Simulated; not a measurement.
Au₂S (space group Pn-3m, No. 224). Coordinates: the end point of a relaxation with the program, DFT, PBE, plane waves, PAW.

```
CELL_PARAMETERS angstrom
5.32785 0.00000 0.00000
0.00000 5.32785 0.00000
0.00000 0.00000 5.32785
ATOMIC_POSITIONS crystal
S 0.00000 0.00000 0.00000
S 0.50000 0.50000 0.50000
Au 0.25000 0.25000 0.25000
Au 0.25000 0.75000 0.75000
Au 0.75000 0.75000 0.25000
Au 0.75000 0.25000 0.75000
```

Bonds are taken as Au–S below 2.6 Å. The graph is simplified in the usual way: terminal and isolated atoms are pruned, two-connected atoms become edges.

What net does this leave?

The result is a uninodal 4-connected, three-periodic net: S is a 4-connected node. Au becomes part of the edges. It is the dia net, known from diamond, zinc blende and cristobalite. Two identical nets interpenetrate without a bond between them.

| node | links | point symbol | coordination sequence |
| --- | --- | --- | --- |
| S | 4 | 6⁶ | 4 12 24 42 64 92 124 162 |

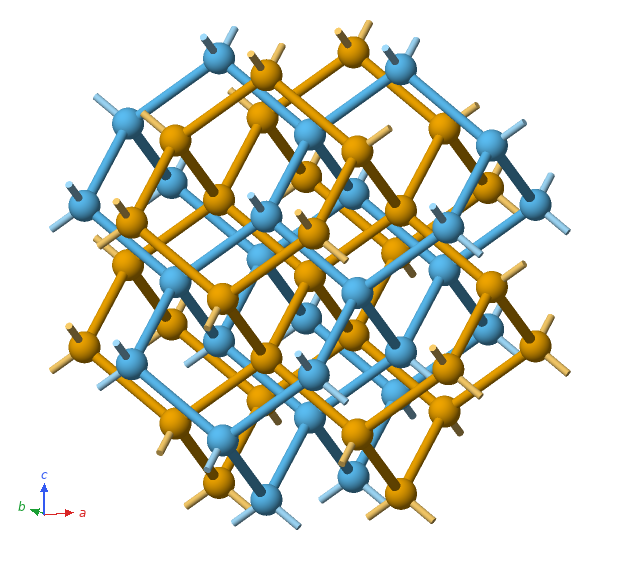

Colours tell the separate nets apart. Short stubs are edges that leave the cut-out.

The PBE relaxation behind this (6 atoms in its input) took 18 s of wall time on 2 threads of AMD EPYC 7R13 (Zen 3), with a peak memory of 0.62 GiB. The command was `dft run input.yaml --threads 2 --pin off --max-ram 29491MiB --backend cpu --events-out ev --progress --plain --runs-dir out`. The host was shared, so the time is rough. The program was a development build.
